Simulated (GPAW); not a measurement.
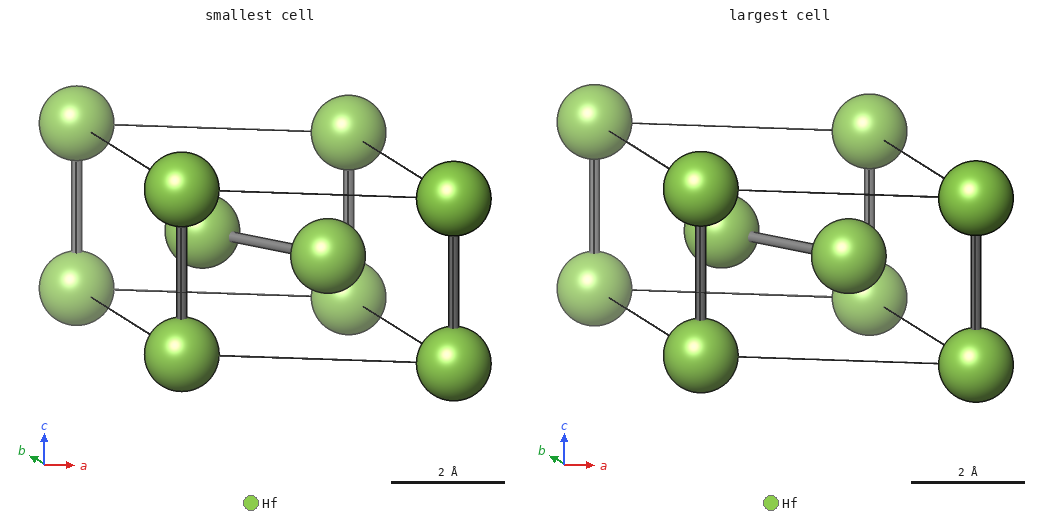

Hf, ω phase (AlB₂-like), space group P6/mmm (No. 191), relaxed (cell and atoms, zero pressure) with five choices of dispersion term on top of PBEsol; the smallest and the largest of the relaxed conventional cells are drawn to one scale (sticks follow a distance rule). The start was a structure listed in the Materials Project. This isn't the form of Hf at room conditions, which is hcp.

Alike in all runs: GPAW 26.7.0; functional PBEsol; potentials PAW data sets generated in the run's folder for this functional; cutoff 600 eV; k mesh 5 × 5 × 6 on the run's cell of 3 atoms; occupations fermi-dirac, width 0.05 eV; no spin polarisation; no spin-orbit coupling. All runs are metallic.

```tsv
level	volume (Å³/atom)	a (Å)	c (Å)
none	21.46	4.925	3.065
D3(BJ)-ATM	20.83	4.876	3.035
D3(BJ)	?	?	?
D4	21.30	4.913	3.057
D3	20.85	4.877	3.037
```

### Fill in the row of D3(BJ).

Volume 20.73 Å³/atom; a 4.868 Å; c 3.030 Å. That is the smallest volume of all.

### Order the levels by the relaxed volume, smallest first.

D3(BJ) (20.73 Å³/atom), D3(BJ)-ATM (20.83 Å³/atom), D3 (20.85 Å³/atom), D4 (21.30 Å³/atom), none (21.46 Å³/atom). Rows within a few tenths of a per cent can't be told apart.

Caveat: the grids may change between steps; pairwise dispersion terms can overbind metals strongly; spin-orbit coupling is left out, which matters for Hf, if less for volumes and forces than for levels.

Run times: 5 timed runs behind this (inputs of 3 atoms) took 93 s to 2.3 min of wall time each (median 2.1 min), on one thread of Arm Neoverse V1. For example: PBEsol cell relaxation, 93 s; PBEsol+D4 cell relaxation, 1.9 min; PBEsol+D3 cell relaxation, 2.1 min; PBEsol+D3(BJ) cell relaxation, 2.3 min. The times give a sense of scale, and aren't a controlled comparison. The hosts were shared, so the times are rough.
